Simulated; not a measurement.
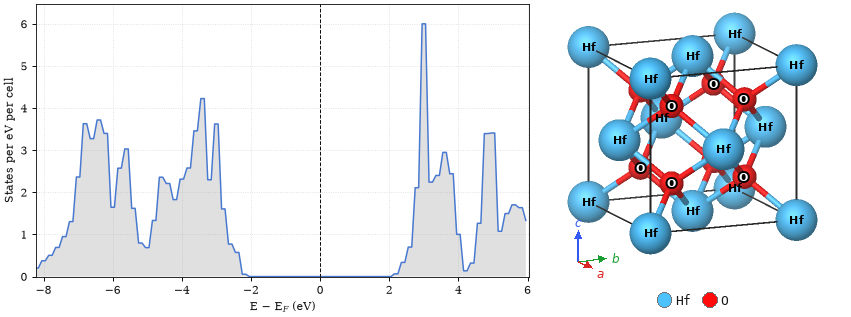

Density of states, beside the structure. Energies are counted from the Fermi level.

Structure: fluorite-type HfO₂, space group Fm-3m (No. 225), 3 atoms in the primitive cell; cubic a = 5.115 Å.

PBEsol, Hf d U = 4 eV, all-electron LAPW, no spin polarisation, no spin-orbit coupling, 9×9×9 k mesh in the self-consistent step, Fermi-Dirac smearing of 0.05 eV.

> Is there a gap at the Fermi level, and how wide?

There is a gap; over the k points computed it is 4.39 eV.

The density of states comes from the program's own step for it, whose mesh and broadening can differ from those of the self-consistent step. U is the effective U less J, on atomic orbitals that reach past the spheres. An odd mesh through Γ misses points on the zone boundary, where band edges often lie. Spin-orbit coupling is left out, which matters for Hf. The cell is at −4 GPa in this functional. The usual form of HfO2 is monoclinic (baddeleyite).

The run behind this (3 atoms in its input) needed 11 s on 2 threads of Arm Neoverse V1, with a peak memory of 0.38 GiB. Command: `dft run input.yaml --threads 2 --pin off --max-ram 8192MiB --backend cpu --events-out ev --progress --plain --runs-dir out`. The host was shared with other jobs. The program was a development build.
